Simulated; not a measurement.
**Run report: GaSe, band-structure calculation (part 1 of 2)**

GaSe (slab, 4 atoms in the cell), computed with DFT HSE06+D3(BJ), scalar-relativistic, plane waves, PAW, no spin polarisation (unnamed code).

The structure derives from a Materials Project entry. Figures and captions count atoms from 1; the log counts them from 0 in places.

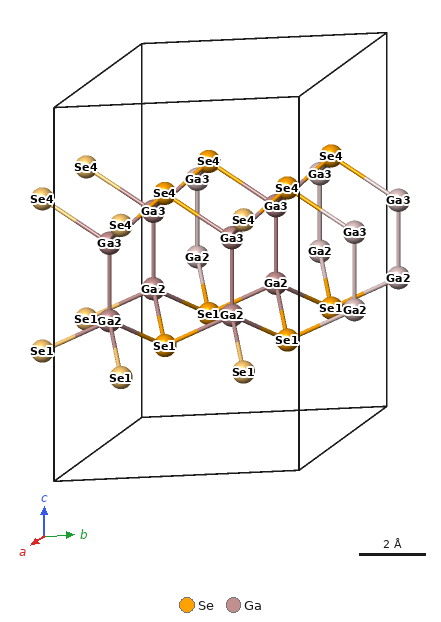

The input geometry (ball-and-stick view of the 2 × 2 repeat of the cell, with the vacuum cut short, seen slightly off an axis; neighbours outside the cell are drawn fainter; atoms are numbered from 1 in the order of the input). An atom can appear more than once, as a periodic image.

## Input file
```yaml
crystal:
  lattice:
    - [3.770132708, 0.0, 0.0]
    - [-1.885066354, 3.2650307008, 0.0]
    - [0.0, 0.0, 35.5909627498]
  atoms:
    - { symbol: Se, position: [0.3333333333, 0.6666666667, 0.4324588138] }
    - { symbol: Ga, position: [0.6666666667, 0.3333333333, 0.4656594968] }
    - { symbol: Ga, position: [0.6666666667, 0.3333333333, 0.5343699514] }
    - { symbol: Se, position: [0.3333333333, 0.6666666667, 0.5675699522] }
  periodic: [true, true, false]
basis:
  ecutwfc: 420
kpoints:
  mp_grid: { grid: [6, 6, 1] }
  band_path:
    path:
      - [0, 0, 0]
      - [0.5, 0, 0]
      - [0.3333333333333, 0.3333333333333, 0]
      - [0, 0, 0]
    npoints: 3
hamiltonian:
  xc: hse06
  dispersion: d3bj
scf:
  occupations: { method: gaussian, width: 0.02 }
output:
  forces: true
  stress: true
  eigenvalues: true
  populations: true
  write_density: true
  write_potential: true
  elf: true
  volumetric_format: npy
```

Launched with:
```bash
dft run input.yaml --threads 2 --pin off --max-ram 5120MiB --backend cpu --events-out ev --progress --plain --runs-dir out
```

## Output
```
Warning: the atoms were moved onto the symmetric positions of the space group found under crystal.symmetry.tolerance 1.0e-5 (fractional; no operation is sought that the atoms, as they stand in a round, miss by more than twice it, and no atom is moved by as much as it), and the run uses the moved positions. Before a round's move an operation carried an atom to 1.21e-5 Å from where it should land, the largest such distance. Atom 0 (counting from 0) moved farthest, by 6.07e-6 Å; the longest move in fractions of the cell, of whichever atom, is 0.01 of the tolerance, in 1 round. To run the atoms as typed, lower crystal.symmetry.tolerance until the operations that they miss are no longer found, or set crystal.symmetry.detect: false (a key that needs symmetry detection or time reversal refuses this as the deck is read). The positions used, in the order of the run's atom list: position: [0.3333333333333333, 0.6666666666666666, 0.43245898435]; position: [0.6666666666666666, 0.3333333333333333, 0.46565932625]; position: [0.6666666666666666, 0.3333333333333333, 0.53436978085]; position: [0.3333333333333333, 0.6666666666666666, 0.56757012275]; The lattice was moved too: crystal.lattice keeps the space group found at crystal.symmetry.tolerance 1.0e-5 only nearly: the operation that it misses by the most changes a squared length by the fraction 1.77e-11. The run uses the lattice that is a stretch of the typed one, with no rotation, onto the one that keeps every operation to a double's rounding (on a very oblique basis the stretch itself rounds by more); the deck's lattice vector that moved farthest moved by 1.93e-11 Å. To run the lattice as typed, set crystal.symmetry.detect: false, as for the atoms. crystal.lattice made exact, in Å and degrees: [[3.770132708019273, 0.0, 0.0], [-1.8850663540096364, 3.26503070078331, 0.0], [0.0, 0.0, 35.5909627498]]. Pasted over the deck's crystal.lattice, beside positions in fractional coordinates, it runs the same cell (given as lengths and angles, that cell in the form's own orientation, a rigid turn of the misfit's size from the one run here, for which a checkpoint.post_process_only pass over this run's state can be refused: where this run relaxes nothing, give such a pass this deck's own crystal.lattice, as typed; behind a relaxation, as crystal.lattice, the state's own cell, identity.cell in its checkpoint.json), and a matrix so pasted ends this notice, except on a very skew basis of the lattice, where the rounding of the pasted numbers themselves can read as a misfit: the cell is then moved again, and that move is told again. The lattice as run is in this notice's lattice.as_run_ang field (Run.prep()["deck_notices"] in Python, the deck_notice line of an events file, deck_notices of dft run --dry-run=json, or deck_notices in record.json in the deck's checkpoint.write directory).
Warning: output.stress: scf.convergence.dr2_threshold = 1e-7 eV (the SCF's general default) is looser than the 4e-10 eV advised for a printed stress (1e-10 eV for each atom of the cell: 4). What an SCF threshold leaves in a stress goes as its square root, and in the free energy as the threshold itself, and one threshold admits the most on a small cell: of the crystals measured, under no hybrid functional and no lock of the moments, on runs that ended without the residual-converged pass, on stresses that held no estimate of that error, the worst erred by over 100 MPa in a component at 1e-7 eV an atom and by under 5 at 1e-10. Set scf.convergence.dr2_threshold to 4e-10 eV or tighter. The threshold is an SCF's pass mark: one that does not reach it within its budget of iterations ends unconverged, or closes short of it on a stop that the run arms, and scf.convergence.dr2_threshold's page says what that costs each kind of run
Warning: output.stress: scf.exx.energy_threshold = 1e-6 eV is looser than the 4e-8 eV advised for a stress under a hybrid functional (1e-8 eV for each atom of the cell: 4). Every SCF of the exchange loop can meet its threshold on dr2 while the loop round them stops early: no threshold on dr2 bounds what that leaves in the stress. Set scf.exx.energy_threshold to 4e-8 eV or tighter. The threshold is the loop's pass mark: a loop that does not reach it within its budget of cycles ends unconverged, and scf.exx.energy_threshold's page has the law
Engine: dft, aarch64-unknown-linux-gnu
Pseudopotentials: kind: paw
Pseudopotential: Se, paw, valence charge 16, recommended cutoff 420 eV (normal), Se.paw
Pseudopotential: Ga, paw, valence charge 13, recommended cutoff 420 eV (normal), Ga.paw
Functional definition: HSE06
  parameter a = 0.25
  parameter omega = 0.11/bohr
  exchange = pbe_x - a*pbe_x_sr(omega) + a*exact_x_sr(omega)
  correlation = pbe_c
Crystal: 4 atoms, lattice volume = 438.110 Å³
Basis set: ecut = 420 eV, 8603 PW (Γ), exchange–correlation on 54×54×480 points (8 copies of the dense FFT grid, shifted against one another)
Bands: 35, of which v1, the nominal top of the filled ones, is band 29 counted from 1 (28 counted from 0)
Symmetry: 12 space group operations
Space group: P-6m2 (ITA 187), of the structure as read, at distance tolerance 7.6e-5 Å
k-points: 7 of 36 (time reversal used)
Non-local potential: Se, projectors of the file, l = 0: 2, l = 1: 2, l = 2: 3, l = 3: 1
Non-local potential: Ga, projectors of the file, l = 0: 2, l = 1: 2, l = 2: 3, l = 3: 1
PAW form: soft (Blöchl's): semilocal exchange-correlation on the pseudo side does not see the compensation charge
PAW frozen core: Se, regenerated for the run's functional, and the local potential with it (the file was generated under x = pbe(κ = 0.804, μ = 0.2195149727645171), c = pbe(β = 0.06672455060314922))
PAW frozen core: Ga, regenerated for the run's functional, and the local potential with it (the file was generated under x = pbe(κ = 0.804, μ = 0.2195149727645171), c = pbe(β = 0.06672455060314922))
PAW one-centre angular grid: Se, 590 points (default); XC on 64 Gauss nodes
PAW one-centre angular grid: Ga, 590 points (default); XC on 64 Gauss nodes
Initial density: superposition of atomic densities (neutral atoms: chi_scale 0, normalization atom), corrected by the library's trained network
Initial wavefunctions: pseudopotential atomic-orbital guess
Functional: x = pbe(κ = 0.804, μ = 0.2195149727645171), c = pbe(β = 0.06672455060314922), warm-up for x = pbe(κ = 0.804, μ = 0.2195149727645171) + 0.25 (exact − pbe) at short range (hse, ω = 0.20786987370883472 Å⁻¹), c = pbe(β = 0.06672455060314922); HSE06 as pw.x's `hse` composes it (authors' and Libxc's form: `xc: wpbeh`)
SCF iter   1: F=—  HF=-18507.634058 eV  |F-HF|=—  |Δ(HF+E_count)|=         —  Δρ=8.30e-4  dr2=3.18e-3  ethr=1.77e-3  ⟨swp⟩=13.1  Hψ=1076  notcnv=1
preconditioner: auto → none  [insulator: Δε(μ)=2.071 eV  Ē_g=14.481 eV  σ=0.020 eV  W_gap=1.00  n_scr=40 (ndim 8)  ℏωp=10.9 eV  f_vac=0.763  D(μ)=0.00/eV (n_scr^D=0)]
SCF iter   2: F=—  HF=-18507.635123 eV  |F-HF|=—  |Δ(HF+E_count)|=   1.06e-3  Δρ=4.07e-4  dr2=1.73e-3  ethr=5.49e-6  ⟨swp⟩=6.3  Hψ=925  notcnv=0  defer=10
SCF iter   3: F=—  HF=-18507.635202 eV  |F-HF|=—  |Δ(HF+E_count)|=   7.94e-5  Δρ=2.64e-4  dr2=1.30e-3  ethr=2.99e-6  ⟨swp⟩=4.6  Hψ=595  notcnv=0  defer=6
iter 4 solved again at ethr=5.71e-8 eV; its pass at ethr=2.24e-6 eV (dr2=3.31e-5 eV) is discarded
SCF iter   4: F=-18507.635111 eV  HF=-18507.635074 eV  |F-HF|=3.70e-5  |Δ(HF+E_count)|=   1.28e-4  Δρ=8.71e-5  dr2=3.30e-5  ethr=5.71e-8  ⟨swp⟩=4.9  Hψ=1150  notcnv=0  defer=5
SCF 1 stopped early in 4 iterations: F = -18507.635111 eV  dr2 = 3.30e-5
  greatest PAW one-centre occupation: 1.000 electrons in one spin orbital (limit 2), on the Se atom at site 0 (counted from 0), in its partial waves of l = 2
Initial density: handed on by an earlier stage of this run
Initial wavefunctions: those handed on with the density
Functional: x = pbe(κ = 0.804, μ = 0.2195149727645171) + 0.25 (exact − pbe) at short range (hse, ω = 0.20786987370883472 Å⁻¹), c = pbe(β = 0.06672455060314922); HSE06 as pw.x's `hse` composes it (authors' and Libxc's form: `xc: wpbeh`)
Exchange kernel: α = 0.2500, screened, ω = 0.2079 Å⁻¹, Wigner–Seitz truncation, v(0) = 1046.5830 eV·Å³, q-mesh 6×6×1, nearest image of the exchange supercell L = 22.62 Å, pair-density grid 24×24×240, without the augmentation charges, whose exchange is taken in its separable form by FFT convolution over the k-point mesh (the finest that the files' search goes to), smooth part of the exact exchange by density-matrix convolution
Frozen-core exchange: fock
SCF iter   1: F=—  HF=-18511.753734 eV  |F-HF|=—  |Δ(HF+E_count)|=         —  Δρ=5.72e-3  dr2=7.03e-2  ethr=5.69e-7  ⟨swp⟩=17.6  Hψ=1440  notcnv=1
preconditioner: auto → none  [insulator: Δε(μ)=2.918 eV  Ē_g=17.075 eV  σ=0.020 eV  W_gap=1.00  n_scr=40 (ndim 8)  ℏωp=10.9 eV  f_vac=0.763  D(μ)=0.00/eV (n_scr^D=0)]
SCF iter   2: F=—  HF=-18511.717977 eV  |F-HF|=—  |Δ(HF+E_count)|=   3.58e-2  Δρ=1.42e-3  dr2=2.34e-2  ethr=5.69e-7  ⟨swp⟩=7.0  Hψ=1084  notcnv=0  defer=2
SCF iter   3: F=—  HF=-18511.716087 eV  |F-HF|=—  |Δ(HF+E_count)|=   1.89e-3  Δρ=1.01e-3  dr2=1.18e-2  ethr=5.69e-7  ⟨swp⟩=6.3  Hψ=963  notcnv=0  defer=1
SCF iter   4: F=—  HF=-18511.733738 eV  |F-HF|=—  |Δ(HF+E_count)|=   1.77e-2  Δρ=1.24e-3  dr2=3.17e-3  ethr=5.69e-7  ⟨swp⟩=4.9  Hψ=967  notcnv=0
SCF iter   5: F=—  HF=-18511.733141 eV  |F-HF|=—  |Δ(HF+E_count)|=   5.97e-4  Δρ=6.37e-4  dr2=8.33e-4  ethr=5.69e-7  ⟨swp⟩=4.1  Hψ=630  notcnv=0
SCF iter   6: F=—  HF=-18511.732914 eV  |F-HF|=—  |Δ(HF+E_count)|=   2.27e-4  Δρ=1.32e-4  dr2=9.00e-5  ethr=5.69e-7  ⟨swp⟩=4.1  Hψ=618  notcnv=0
SCF iter   7: F=—  HF=-18511.733424 eV  |F-HF|=—  |Δ(HF+E_count)|=   5.10e-4  Δρ=9.69e-5  dr2=1.57e-4  ethr=4.78e-8  ⟨swp⟩=5.1  Hψ=740  notcnv=0
SCF iter   8: F=-18511.733386 eV  HF=-18511.733388 eV  |F-HF|=1.15e-6  |Δ(HF+E_count)|=   3.63e-5  Δρ=1.18e-5  dr2=3.47e-6  ethr=4.78e-8  ⟨swp⟩=4.0  Hψ=601  notcnv=0
SCF 2 stopped early in 8 iterations: F = -18511.733386 eV  dr2 = 3.47e-6
  Residual-converged pass: ⟨swp⟩=5.4  Hψ=859  notcnv=0  max |occ|·‖R‖ = 6.6e-6 eV (tolerance 6.7e-6 eV)  dr2=3.36e-6  dr2_onsite=1.68e-7  max |Δocc| = 0.0e0
  greatest PAW one-centre occupation: 1.000 electrons in one spin orbital (limit 2), on the Se atom at site 3 (counted from 0), in its partial waves of l = 2
hybrid outer 1: dexx = +2.129e-2 eV, tail = 1.38e-4 eV
Exchange kernel: α = 0.2500, screened, ω = 0.2079 Å⁻¹, Wigner–Seitz truncation, v(0) = 1046.5830 eV·Å³, q-mesh 6×6×1, nearest image of the exchange supercell L = 22.62 Å, pair-density grid 24×24×240, without the augmentation charges, whose exchange is taken in its separable form by FFT convolution over the k-point mesh (the finest that the files' search goes to), smooth part of the exact exchange by density-matrix convolution
Frozen-core exchange: fock
SCF iter   1: F=—  HF=-18511.733408 eV  |F-HF|=—  |Δ(HF+E_count)|=         —  Δρ=3.43e-5  dr2=1.15e-5  ethr=1.19e-6  ⟨swp⟩=6.0  Hψ=559  notcnv=0
preconditioner: auto → none  [insulator: Δε(μ)=2.984 eV  Ē_g=16.936 eV  σ=0.020 eV  W_gap=1.00  n_scr=40 (ndim 8)  ℏωp=10.9 eV  f_vac=0.763  D(μ)=0.00/eV (n_scr^D=0)]
SCF iter   2: F=—  HF=-18511.733408 eV  |F-HF|=—  |Δ(HF+E_count)|=   7.10e-7  Δρ=1.58e-5  dr2=1.11e-6  ethr=1.77e-8  ⟨swp⟩=4.0  Hψ=719  notcnv=0
SCF iter   3: F=—  HF=-18511.733410 eV  |F-HF|=—  |Δ(HF+E_count)|=   1.59e-6  Δρ=4.11e-6  dr2=5.62e-8  ethr=1.47e-9  ⟨swp⟩=4.4  Hψ=767  notcnv=0  defer=1
SCF iter   4: F=—  HF=-18511.733410 eV  |F-HF|=—  |Δ(HF+E_count)|=   2.30e-8  Δρ=1.38e-6  dr2=2.03e-8  ethr=8.99e-11  ⟨swp⟩=4.6  Hψ=746  notcnv=0  defer=6
SCF iter   5: F=-18511.733410 eV  HF=-18511.733410 eV  |F-HF|=1.67e-10  |Δ(HF+E_count)|=   1.05e-8  Δρ=4.21e-7  dr2=5.15e-10  ethr=3.22e-11  ⟨swp⟩=3.6  Hψ=664  notcnv=0  defer=6
SCF 3 converged in 5 iterations: F = -18511.733410 eV  dr2 = 5.15e-10
  Residual-converged pass: ⟨swp⟩=4.7  Hψ=641  notcnv=0  max |occ|·‖R‖ = 6.0e-7 eV (tolerance 6.3e-7 eV)  dr2=5.05e-10  dr2_onsite=3.53e-10  max |Δocc| = 0.0e0
hybrid outer 2: dexx = +2.031e-6 eV, tail = 7.57e-8 eV, Δε = 4.52e-3 eV (about 1.63e-4 eV left of the loop's levels), ΔF = 2.83e-3 eV/Å (tail 1.12e-3)
Exchange kernel: α = 0.2500, screened, ω = 0.2079 Å⁻¹, Wigner–Seitz truncation, v(0) = 1046.5830 eV·Å³, q-mesh 6×6×1, nearest image of the exchange supercell L = 22.62 Å, pair-density grid 24×24×240, without the augmentation charges, whose exchange is taken in its separable form by FFT convolution over the k-point mesh (the finest that the files' search goes to), smooth part of the exact exchange by density-matrix convolution
Frozen-core exchange: fock
SCF iter   1: F=—  HF=-18511.733410 eV  |F-HF|=—  |Δ(HF+E_count)|=         —  Δρ=1.14e-6  dr2=4.77e-9  ethr=6.53e-10  ⟨swp⟩=12.1  Hψ=654  notcnv=0
preconditioner: auto → none  [insulator: Δε(μ)=2.985 eV  Ē_g=16.935 eV  σ=0.020 eV  W_gap=1.00  n_scr=40 (ndim 8)  ℏωp=10.9 eV  f_vac=0.763  D(μ)=0.00/eV (n_scr^D=0)]
SCF iter   2: F=-18511.733410 eV  HF=-18511.733410 eV  |F-HF|=2.26e-10  |Δ(HF+E_count)|=  2.29e-10  Δρ=4.80e-7  dr2=6.84e-10  ethr=7.91e-12  ⟨swp⟩=4.0  Hψ=668  notcnv=0
SCF 4 converged in 2 iterations: F = -18511.733410 eV  dr2 = 6.84e-10
  Residual-converged pass: ⟨swp⟩=3.4  Hψ=563  notcnv=0  max |occ|·‖R‖ = 1.2e-6 eV (tolerance 1.2e-6 eV)  dr2=6.94e-10  dr2_onsite=3.09e-10  max |Δocc| = 0.0e0
```

Timing: the HSE06+D3(BJ) single point behind this (4 atoms in its input) took 38 min (wall time) on 2 threads of Arm Neoverse V2, with a peak memory of 4.3 GiB. The host was shared, and the unnamed code was a development build.
